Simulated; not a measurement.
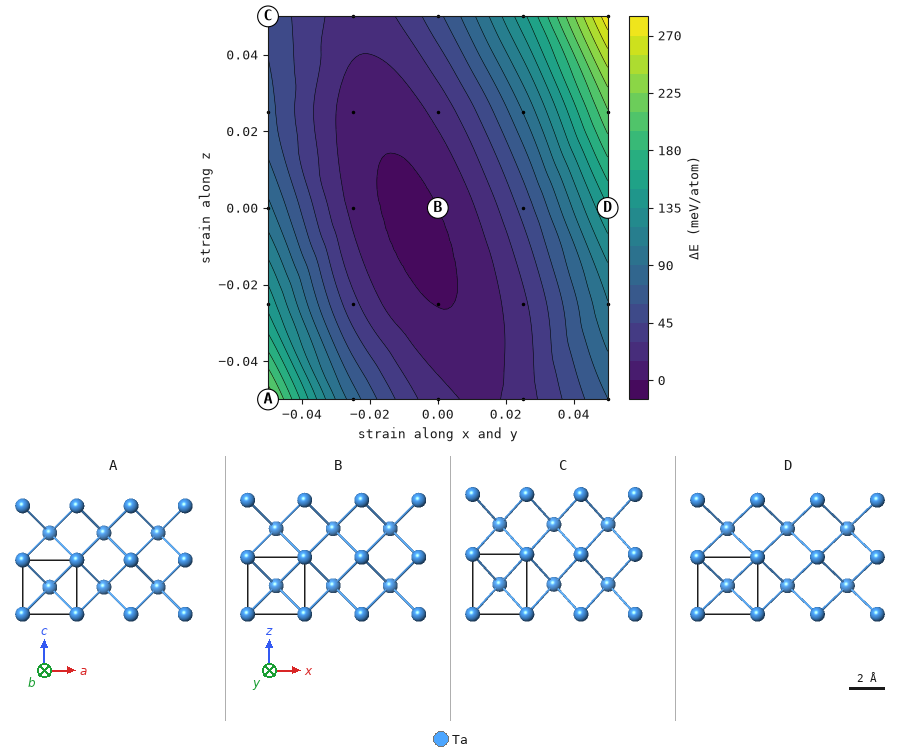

A crystal of Ta (Im-3m): the cell is strained equally along x and y and separately along z, with the atoms kept at their fractional coordinates. x, y and z are the Cartesian axes of the input. The map is interpolated between the computed points (dots). The lettered frames are marked on it. A ball-and-stick model of the conventional cell (2 times the calculation's cell), repeated 3 × 2 × 2 with one cell outlined, seen along the b axis. Lengths and directions refer to the drawn axes.

Theory: DFT PBEsol, scalar-relativistic, plane waves, PAW. (plane-wave cutoff 420 eV; k-point mesh 20 × 20 × 20; occupations gaussian; smearing width 0.15 eV; no spin polarisation). Energies (free energies at the smearing named) are counted from the cell as listed in its source, which wasn't relaxed.

What does the map show?

Answer. In pairs of (strain along x and y; strain along z): the lowest computed point lies at (0.000, −0.025) (−0.4 meV/atom), the highest at (0.050, 0.050) (280.3 meV/atom). The valley is tilted: raising the in-plane strain is made harder by raising the strain along z. Over the ranges scanned the energy rises more along the first axis, the in-plane strain. The pressure runs from −25.1 GPa at (0.050, 0.050) to 35.9 GPa at (−0.050, −0.050). The frames lie at A (−0.050, −0.050): 222.3 meV/atom, B (0.000, 0.000): 0.0 meV/atom, C (−0.050, 0.050): 55.3 meV/atom, D (0.050, 0.000): 149.0 meV/atom.

The computed points:

Rows: strain along x and y; columns: strain along z; values in meV/atom.

|  | −0.050 | −0.025 | 0.000 | 0.025 | 0.050 |
| --- | --- | --- | --- | --- | --- |
| −0.050 | 222.3 | 145.3 | 94.3 | 65.4 | 55.3 |
| −0.025 | 83.1 | 35.0 | 11.1 | 8.0 | 22.4 |
| 0.000 | 21.1 | −0.4 | 0.0 | 19.8 | 55.8 |
| 0.025 | 22.4 | 26.8 | 49.8 | 90.0 | 145.0 |
| 0.050 | 74.6 | 104.2 | 149.0 | 208.3 | 280.3 |

Time and hardware: 25 of the runs behind this (PBEsol single point) needed 3.4 to 21 s of wall time each (median 14 s), on one thread of Arm Neoverse V2 or Intel Xeon at 2.5 GHz (Skylake/Cascade Lake). Launch command: `dft run input.yaml --threads 1 --pin off --max-ram 2560MiB --backend cpu --events-out ev --progress --plain --runs-dir out`. The hosts were shared with other jobs. The program was a development build.
